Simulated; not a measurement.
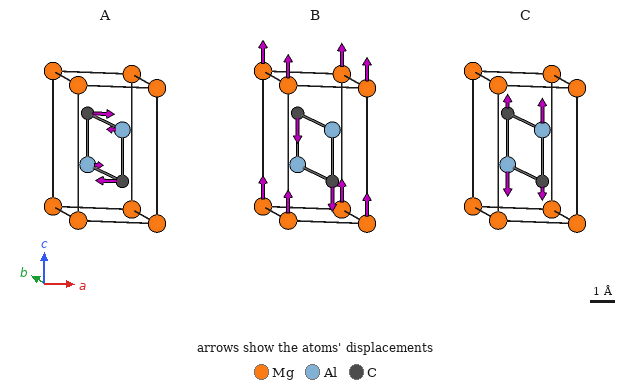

Modes of solid MgAl2C2, space group P-3m1 (No. 164), at the zone centre (one member of each degenerate set). Displacements are drawn as purple arrows; their common scale and sign are arbitrary. The picture is a ball-and-stick view of the cell of the calculation, seen slightly off an axis. Only the shorter bonds are drawn.

Method: DFT PBEsol, scalar-relativistic, plane waves, PAW.

Frequencies are those without the non-analytic (LO–TO) term.

> Which are infrared-active and which Raman-active?

A is E_g, Raman-active by symmetry (644 cm⁻¹). B is A₂u, infrared-active by symmetry (287 cm⁻¹). C is A₁g, Raman-active by symmetry (381 cm⁻¹). The crystal has a centre of inversion, so no mode is both.

Cost: a run of the PBEsol phonon calculation behind this took 5.5 min of wall time on one thread of Arm Neoverse V1, with a peak memory of 1.3 GiB. The host was shared with other jobs. The program was a development build.
